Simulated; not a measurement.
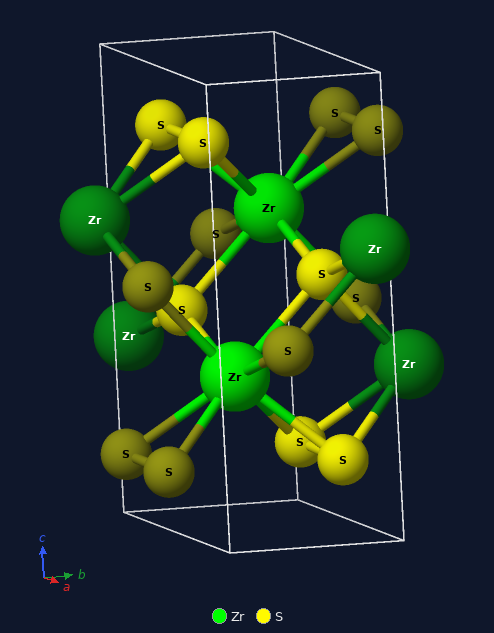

Shown here is a ball-and-stick view of the crystal, taken slightly off an axis. The lines enclose the conventional unit cell; boundary atoms appear with their images. The bonded neighbours beyond the faces are included, in fainter colours.

ZrS$_{3}$, space group P2_1/m (No. 11), a = 5.152 Å, b = 3.638 Å, c = 9.009 Å, α = 90.00°, β = 97.40°, γ = 90.00°. Source of the structure: a structure listed in the Materials Project. Earlier steps of the study may have refined or changed the cell and positions. It was run through an electronic-structure code as a DFT input.

This one geometry was computed with an electronic-structure code (DFT, plane waves, PAW) at six levels of theory: HSE06, PBE0, LDA, dielectric-dependent PBE0 (fraction 1/eps_inf of PBE), PBE and r2SCAN0.

### Which level gives the highest pressure at this volume, and what does that say about its equilibrium volume?

Highest: PBE (1.6 GPa), which points to the largest equilibrium volume. Lowest, with the smallest volume: LDA (-4.0 GPa). Levels within 0.5 GPa of each other can't be told apart.

### How does the band gap change with the level of theory?

LDA: a gap of 0.97 eV, indirect; PBE: a gap of 1.11 eV, indirect; dielectric-dependent PBE0 (fraction 1/eps_inf of PBE): a gap of 1.93 eV, indirect; HSE06: a gap of 1.99 eV, indirect; PBE0: a gap of 2.71 eV, indirect; r2SCAN0: a gap of 2.95 eV, indirect.

### Collect the results in a table.

| level | cutoff (eV) | k-mesh of the run's cell | gap (eV) | pressure (GPa) |
| --- | --- | --- | --- | --- |
| HSE06 | 420 | 4×4×2 | 1.99 | -0.3 |
| PBE0 | 420 | 4×4×2 | 2.71 | -0.3 |
| LDA | 420 | 6×8×4 | 0.97 | -4.0 |
| dielectric-dependent PBE0 (fraction 1/eps_inf of PBE) | 420 | 4×4×2 | 1.93 | 0.6 |
| PBE | 420 | 6×8×4 | 1.11 | 1.6 |
| r2SCAN0 | 500 | 4×4×2 | 2.95 | -0.5 |

Gaps are taken on the k-mesh, the band path or extra points of each run.

Time and hardware: 6 timed runs behind this (inputs of 8 atoms) took 11 s to 3.3 min of wall time each (median 79 s), on 2 threads of AMD EPYC 7R13 (Zen 3), plus one NVIDIA H100 GPU for 4 of the runs. For example: LDA single point, 11 s on 2 threads; PBE band structure, 16 s on 2 threads; PBE0 single point, 67 s on one NVIDIA H100 GPU, with 2 threads; HSE06 single point, 91 s on one NVIDIA H100 GPU, with 2 threads; r2SCAN0 single point, 2.4 min on one NVIDIA H100 GPU, with 2 threads. This isn't a like-for-like benchmark. The hosts were shared, and the program was a development build.
